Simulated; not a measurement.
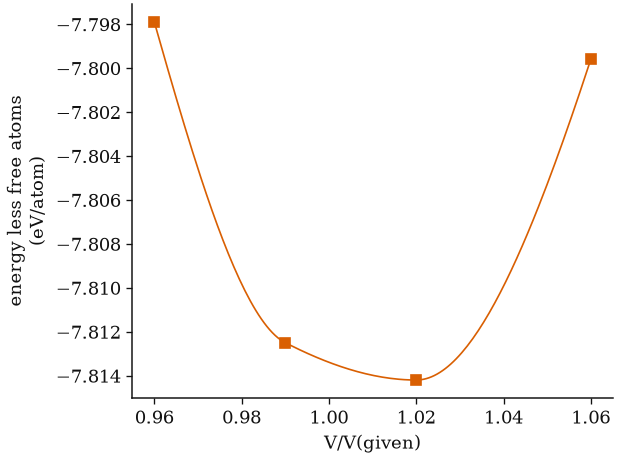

The picture above shows the energy less free atoms against V/V(given).

Computed with an electronic-structure code: periodic Kohn-Sham DFT of a crystal at fixed atoms, scaled to the stated factor times the given cell; pressure positive in compression, energy less spherical unpolarised free atoms. Level: PBE.

For which of these solids was it computed?
A. BaTiO₃, Pm-3m (No. 221), 12.9 Å³/atom
B. TaC, Fm-3m (No. 225), 11.0 Å³/atom
C. Si, Imma (No. 74), 13.6 Å³/atom

A, BaTiO₃: energy less free atoms from −7.8142 eV/atom to −7.7979 eV/atom. The others give: TaC, energy less free atoms from −10.0815 eV/atom to −10.0126 eV/atom, V0 11.21 Å³/atom, B0 321 GPa; Si, energy less free atoms from −5.0987 eV/atom to −4.9332 eV/atom.

For BaTiO₃, limits of the calculation: no spin-orbit coupling on heavy atoms.

For Si, limits of the calculation: the volumes run don't bracket the minimum of the energy, so any equilibrium value is extrapolated; the atomic fractions, and in a volume scan the shape, are frozen while scaling, which makes layered, chain and framework solids too stiff.

For TaC, limits of the calculation: no spin-orbit coupling on heavy atoms.

Cost: 29 timed runs behind this (inputs of 2 to 5 atoms) took 16 to 66 s of wall time each (median 33 s), on 1 to 2 threads of various Arm Neoverse and Intel Xeon processors. Launch command of the longest: `dft run input.yaml --threads 1 --pin off --max-ram 3072MiB --backend cpu --events-out ev --progress --plain --runs-dir out`. The hosts were shared with other jobs. The program was a development build.
